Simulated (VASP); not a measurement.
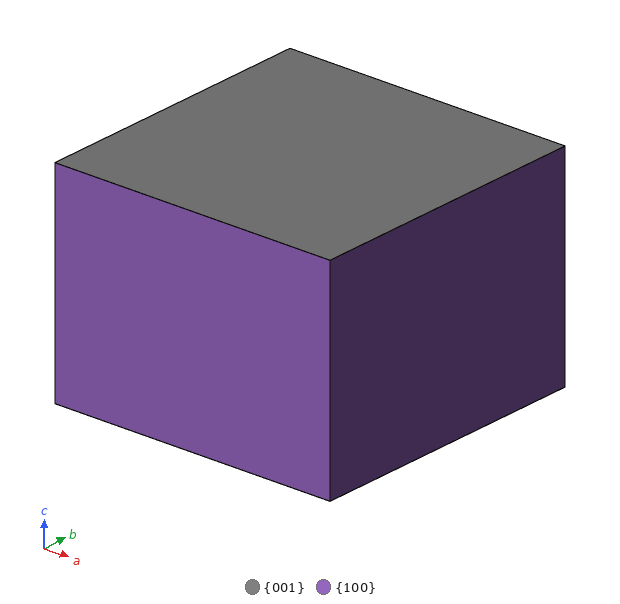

NbIr, space group P4/mmm (No. 123), a = 2.852 Å, b = 2.852 Å, c = 3.894 Å, α = 90.00°, β = 90.00°, γ = 90.00°. BFDH (Bravais–Friedel–Donnay–Harker) growth shape, computed from the cell and space group alone: each face lies at a distance from the centre proportional to 1/d(hkl), with d taken for the first order that the space group does not extinguish. It ignores bonding, solvent and kinetics. Origin: coordinates from a relaxation with VASP Kohn-Sham DFT of a periodic cell, rev-vdW-DF2, VASP PAW PBE potentials, recommended (VASP). Forms under 0.4 % of the area are left out.

Question: Which form makes up most of the surface, and how much?

Answer: {100}, with 4 faces and about 59 % of the area; its spacing is d = 2.852 Å.

Question: How many faces does the whole crystal have, by form?

Answer: 6 faces: 4 of {100} and 2 of {001}.

Timing: the rev-vdW-DF2 cell relaxation behind this (2 atoms in its input) took 94 s of wall time on one MPI rank of Intel Xeon Platinum 8488C (Sapphire Rapids). Launch command: `mpirun -np 1 vasp_std > vasp.out`. The host was shared, so the time is rough.
